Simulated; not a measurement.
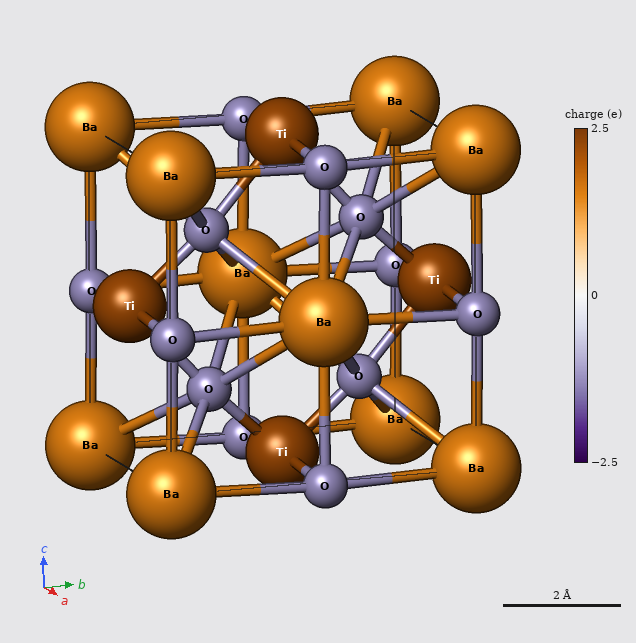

The figure gives a ball-and-stick picture of the atoms, viewed slightly off an axis. The frame is the cell (the run's own, in a reduced setting); atoms at its boundary are shown with their periodic copies. The atoms of this BaTiO3 cell are coloured by their Bader charge.

The calculation used DFT, PAW plane waves, r2SCAN, with a cutoff energy of 500 eV, k-points about 0.26 Å⁻¹ apart, Methfessel-Paxton smearing of 0.019 eV, no spin polarisation.

### Which way does the charge move?

Most positive: Ti; most negative: O. Charges: about Ba +1.6 e; Ti +2.3 e; O -1.3 e.

The model is a structure as deposited in the Crystallography Open Database, scaled to 97.3 % of the listed volume; its atoms and cell weren't optimised. The program was used for an electronic-structure calculation on it.

At this level of theory the cell isn't at rest (compressed, at 7 GPa), so its distances can differ from those at equilibrium, the more so the softer the solid.

Time and hardware: the run behind this (10 atoms in its input) took 1.9 min of wall time on one thread (processor not recorded). The program was a development build.
